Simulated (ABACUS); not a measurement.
## Run report: TaS2, geometry relaxation (part 2 of 2)

TaS2 (P-3m1, 3 atoms in the cell); Kohn-Sham DFT of a periodic cell, LDA, GBRV ultrasoft 1.5 LDA (ABACUS 3.10.1); cutoff 544.23 eV, 7×7×4 k-mesh, fermi-dirac of 0.05 eV. The structure derives from an entry of the Crystallography Open Database. The run did not end well.

Geometry of the input (Å; fractional positions):
```
3.3500  0.0000  0.0000
-1.6750  2.9012  0.0000
0.0000  0.0000  5.8600
Ta 0.0000  0.0000  0.0000
S  0.6667  0.3333  0.7500
S  0.3333  0.6667  0.2500
```

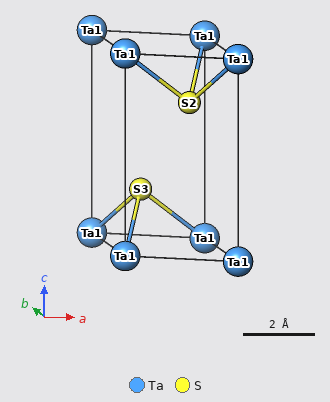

The geometry at step 2 of the log (ball-and-stick view of the cell of the calculation, seen slightly off an axis; atoms are numbered from 1 in the order of the input).

**Output, continued**
```
(for optimal symmetric configuration:)
                             BRAVAIS TYPE = 4
                     BRAVAIS LATTICE NAME = 04. Hexagonal cell
                                    ibrav = 4
                                    IBRAV = 4
                                  BRAVAIS = HEXAGONAL CELL
                       LATTICE CONSTANT A = 3.27156
                                C/A RATIO = 1.72769
Original cell was already a primitive cell.
                        ROTATION MATRICES = 24
              PURE POINT GROUP OPERATIONS = 12
                   SPACE GROUP OPERATIONS = 12
                                       C2 = 3
                                       C3 = 2
                                       C4 = 0
                                       C6 = 0
                                       S1 = 3
                                       S3 = 0
                                       S4 = 0
                                       S6 = 2
                              POINT GROUP = D_3d
                                       C2 = 3
                                       C3 = 2
                                       C4 = 0
                                       C6 = 0
                                       S1 = 3
                                       S3 = 0
                                       S4 = 0
                                       S6 = 2
               POINT GROUP IN SPACE GROUP = D_3d

 SETUP K-POINTS
                                    nspin = 1
                   Input type of k points = Monkhorst-Pack(Gamma)
                                   nkstot = 196
                       right hand lattice = 1
(for reciprocal lattice: )
                             BRAVAIS TYPE = 4
                     BRAVAIS LATTICE NAME = 04. Hexagonal cell
                                    ibrav = 4
                       right hand lattice = 1
(for k-lattice: )
                             BRAVAIS TYPE = 4
                     BRAVAIS LATTICE NAME = 04. Hexagonal cell
                                    ibrav = 4
                       right hand lattice = 1
                        ROTATION MATRICES = 24
                               nkstot_ibz = 28
K-POINTS REDUCTION ACCORDING TO SYMMETRY
     IBZ    DIRECT_X    DIRECT_Y    DIRECT_Z  WEIGHT  ibz2bz
       1  0.00000000  0.00000000  0.00000000  0.0051       0
       2 -0.14285714  0.14285714  0.00000000  0.0306       1
       3 -0.28571429  0.28571429  0.00000000  0.0306       2
       4 -0.42857143  0.42857143  0.00000000  0.0306       3
       5 -0.14285714  0.28571429  0.00000000  0.0306       8
       6 -0.28571429  0.42857143  0.00000000  0.0612       9
       7  0.42857143  0.42857143  0.00000000  0.0306      10
       8  0.42857143  0.28571429  0.00000000  0.0306      16
       9  0.00000000  0.00000000  0.25000000  0.0102      49
      10 -0.14285714  0.14285714  0.25000000  0.0306      50
      11 -0.28571429  0.28571429  0.25000000  0.0306      51
      12 -0.42857143  0.42857143  0.25000000  0.0306      52
      13  0.42857143 -0.42857143  0.25000000  0.0306      53
      14  0.28571429 -0.28571429  0.25000000  0.0306      54
      15  0.14285714 -0.14285714  0.25000000  0.0306      55
      16 -0.14285714  0.28571429  0.25000000  0.0612      57
      17 -0.28571429  0.42857143  0.25000000  0.0612      58
      18  0.42857143  0.42857143  0.25000000  0.0612      59
      19  0.42857143 -0.28571429  0.25000000  0.0612      60
      20  0.42857143  0.28571429  0.25000000  0.0612      65
      21  0.00000000  0.00000000  0.50000000  0.0051      98
      22 -0.14285714  0.14285714  0.50000000  0.0306      99
      23 -0.28571429  0.28571429  0.50000000  0.0306     100
      24 -0.42857143  0.42857143  0.50000000  0.0306     101
      25 -0.14285714  0.28571429  0.50000000  0.0306     106
      26 -0.28571429  0.42857143  0.50000000  0.0612     107
      27  0.42857143  0.42857143  0.50000000  0.0306     108
      28  0.42857143  0.28571429  0.50000000  0.0306     114

                               nkstot now = 28
[... K-POINTS DIRECT COORDINATES: 28 rows ...]

           k-point number in this process = 7
       minimum distributed K point number = 7
[... stars of the k points ...]

[... K-POINTS CARTESIAN COORDINATES: 7 rows ...]

[... K-POINTS DIRECT COORDINATES: 7 rows ...]

 SETUP PLANE WAVES FOR WAVE FUNCTIONS
     energy cutoff for wavefunc (unit:Ry) = 40
              fft grid for wave functions = [ 25, 25, 45 ]
                    number of plane waves = 2251
                         number of sticks = 139

 PARALLEL PW FOR WAVE FUNCTIONS
     PROC   COLUMNS(POT)             PW
        1            139           2251
 --------------- sum -------------------
        1            139           2251

 SETUP NONLOCAL PSEUDOPOTENTIALS IN PLANE WAVE BASIS
 Ta non-local projectors:
 projector 1 L=0
 projector 2 L=0
 projector 3 L=1
 projector 4 L=1
 projector 5 L=2
 projector 6 L=2
 projector 7 L=3
 S non-local projectors:
 projector 1 L=0
 projector 2 L=0
 projector 3 L=1
 projector 4 L=1
 projector 5 L=2
 projector 6 L=2
      TOTAL NUMBER OF NONLOCAL PROJECTORS = 61

 Init Non-Local PseudoPotential table :
 Init Non-Local-Pseudopotential done.

                                     npwx = 1521

 Make real space PAO into reciprocal space.
       max mesh points in Pseudopotential = 743
     dq(describe PAO in reciprocal space) = 0.01
                                    max q = 763

 number of pseudo atomic orbitals for Ta is 5
WARNING: norm of atomic wavefunction # 3 of atomic type Ta is 0.99994, renormalized
WARNING: norm of atomic wavefunction # 4 of atomic type Ta is 0.999863, renormalized
WARNING: norm of atomic wavefunction # 5 of atomic type Ta is 0.989535, renormalized

 number of pseudo atomic orbitals for S is 2
WARNING: norm of atomic wavefunction # 2 of atomic type S is 0.999996, renormalized

 -------------------------------------------
 SELF-CONSISTENT
 -------------------------------------------
                                 init_chg = atomic

 PW ALGORITHM --------------- ION=   1  ELEC=   1--------------------------------
```

**File opt.log**
```
                Step[ FC]          Energy          fmax
BFGSLineSearch:    0[  0]    -2589.677185       0.7691
BFGSLineSearch:    1[  2]    -2589.712998       0.4751
BFGSLineSearch:    2[  3]    -2589.739160       0.2692
BFGSLineSearch:    3[  4]    -2589.742235       0.1669
BFGSLineSearch:    4[  8]    -2589.744438       0.1439
```

**Standard output**
```
ABACUS v3.10.1

               Atomic-orbital Based Ab-initio Computation at UStc

%%%%%%%%%%%%%%%%%%%%%%%%%%%%%%%%%%%%%%%%%%%%%%%%%%%%%%%%%%%%%%%%%%%%%%%%%%%%%%%%%%%%%%%%%%%%%%%%%%%%%%%%%
 Warning: the number of valence electrons in pseudopotential > 5 for Ta: [Xe] 4f14 5d3 6s2
 Pseudopotentials with additional electrons can yield (more) accurate outcomes, but may be less efficient.
 If you're confident that your chosen pseudopotential is appropriate, you can safely ignore this warning.
%%%%%%%%%%%%%%%%%%%%%%%%%%%%%%%%%%%%%%%%%%%%%%%%%%%%%%%%%%%%%%%%%%%%%%%%%%%%%%%%%%%%%%%%%%%%%%%%%%%%%%%%%

 UNIFORM GRID DIM        : 25 * 25 * 45
 UNIFORM GRID DIM(BIG)   : 36 * 36 * 64
 UNIFORM GRID DIM(DENSE) : 36 * 36 * 64
 ---------------------------------------------------------
 Self-consistent calculations for electrons
 ---------------------------------------------------------
 SPIN    KPOINTS         PROCESSORS  THREADS
 1       28              4           4
 ---------------------------------------------------------
 Use plane wave basis
 ---------------------------------------------------------
 ELEMENT NATOM       XC
 Ta      1
 S       2
 ---------------------------------------------------------
 Initial plane wave basis and FFT box
 ---------------------------------------------------------
 -------------------------------------------
 SELF-CONSISTENT :
 -------------------------------------------
 START CHARGE      : atomic
```

**File warning.log**
```
startmag_type = 2
                            startmag_type = 2
 Warning: negative or imaginary starting charge :  neg = -0.0952944 ima = 2.58287e-15 SPIN = 0

 SETUP ATOMIC RHO FOR SPIN 1
                 Electron number from rho = 24.999
           total electron number from rho = 24.999
                                should be = 25
                 charge before normalized = 24.9999999999999
                  charge after normalized = 25
```

**Trajectory as extended XYZ (Å, eV, eV/Å), 5 frames, from step=0 to step=4**
```
3
Lattice="3.3500 0.0000 0.0000 -1.6750 2.9012 0.0000 0.0000 0.0000 5.8600" Properties=species:S:1:pos:R:3:forces:R:3 step=0 energy=-2589.67718 pressure_GPa=0.87
Ta    0.0000    0.0000    0.0000    0.0000   0.0000   0.0000
S     1.6750    0.9671    4.3950    0.0000   0.0000  -0.7691
S     0.0000    1.9341    1.4650    0.0000   0.0000   0.7691
3
Lattice="3.3464 0.0000 0.0000 -1.6732 2.8981 0.0000 0.0000 0.0000 5.9032" Properties=species:S:1:pos:R:3:forces:R:3 step=1 energy=-2589.71300 pressure_GPa=-3.42
Ta    0.0000    0.0000    0.0000    0.0000   0.0000   0.0000
S     1.6732    0.9660    4.3883    0.0000   0.0000  -0.0392
S     0.0000    1.9320    1.5149    0.0000   0.0000   0.0392
3
Lattice="3.2910 0.0000 0.0000 -1.6455 2.8501 0.0000 0.0000 0.0000 5.8824" Properties=species:S:1:pos:R:3:forces:R:3 step=2 energy=-2589.73916 pressure_GPa=-1.48
Ta    0.0000    0.0000    0.0000    0.0000   0.0000   0.0000
S     1.6455    0.9500    4.3393    0.0000   0.0000  -0.0078
S     0.0000    1.9001    1.5431    0.0000   0.0000   0.0078
3
Lattice="3.2694 0.0000 0.0000 -1.6347 2.8314 0.0000 0.0000 0.0000 5.8281" Properties=species:S:1:pos:R:3:forces:R:3 step=3 energy=-2589.74224 pressure_GPa=-0.05
Ta    0.0000    0.0000    0.0000    0.0000   0.0000   0.0000
S     1.6347    0.9438    4.2790    0.0000   0.0000  -0.0561
S     0.0000    1.8876    1.5491    0.0000   0.0000   0.0561
3
Lattice="3.2639 0.0000 0.0000 -1.6319 2.8266 0.0000 0.0000 0.0000 5.7474" Properties=species:S:1:pos:R:3:forces:R:3 step=4 energy=-2589.74444 pressure_GPa=0.70
Ta    0.0000    0.0000    0.0000    0.0000   0.0000   0.0000
S     1.6319    0.9422    4.1989    0.0000   0.0000  -0.0736
S     0.0000    1.8844    1.5485    0.0000   0.0000   0.0736
```

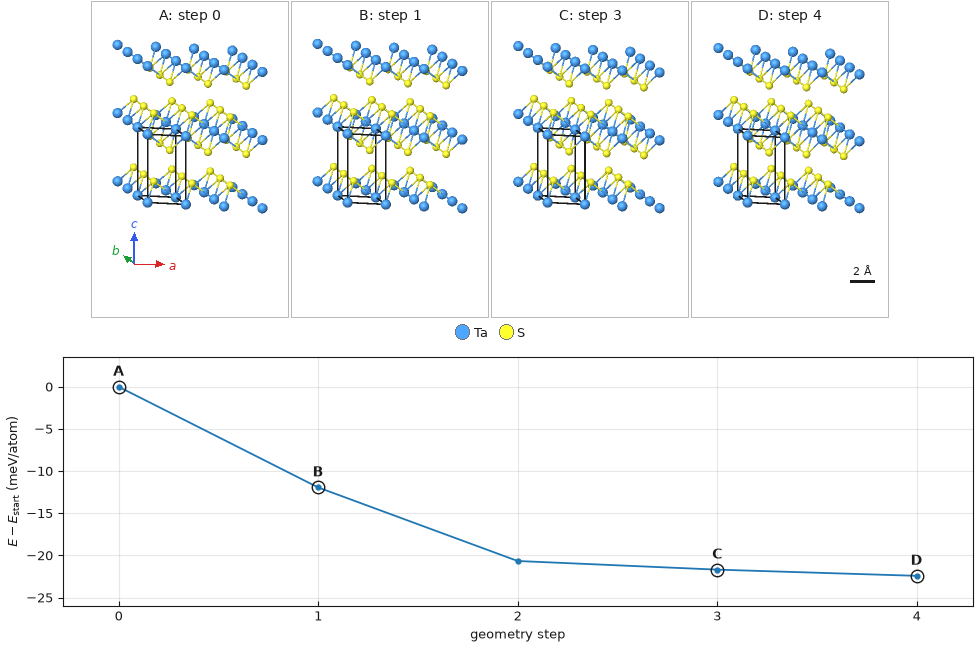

Frames of the relaxation (ball-and-stick view of the cell of the calculation, repeated 3 × 3 × 2, seen slightly off an axis) above the curves, on which the letters mark them (steps are counted from 0).

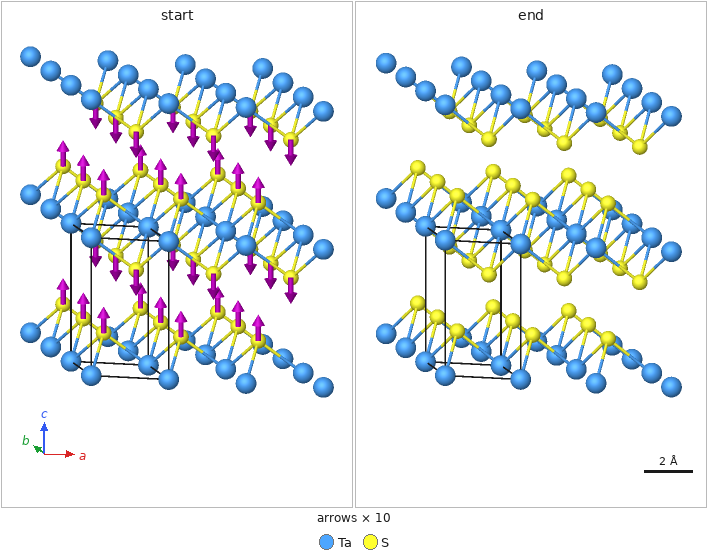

Before (left) and after (right) the relaxation, at one scale (ball-and-stick view of the cell of the calculation, repeated 3 × 3 × 2, seen slightly off an axis). The pink arrows give the displacements (without the part carried along by the change of the cell), magnified 10 times. The run was cut off at its time limit before it had confirmed the relaxation, so the last structure need not be the relaxed one. The largest moves relative to the cell, 0.11 Å, are those of S2 and S3. Ta stays in place. Cell: a = b 3.350 → 3.264 Å (−2.6 %), c 5.860 → 5.747 Å (−1.9 %). Volume −6.9 %. Among the contacts that change: Ta1–S2 2.426 → 2.439 Å. Among the angles that change: S2–Ta1–S3 92.7° → 96.0°, S2–Ta1–S2 87.3° → 84.0°, Ta1–S3–Ta1 87.3° → 84.0°. The space group stays P-3m1 (No. 164). After 4 geometry steps the energy has fallen by 22.4 meV per atom. Largest force component: 0.77 eV/Å at the start, 0.074 eV/Å at the end. The pressure goes from 0.87 to 0.70 GPa. (Atoms are counted from 1 in the order of the input.)

The ABACUS run behind this (3 atoms in its input, one SCF iteration) was stopped at its time limit.
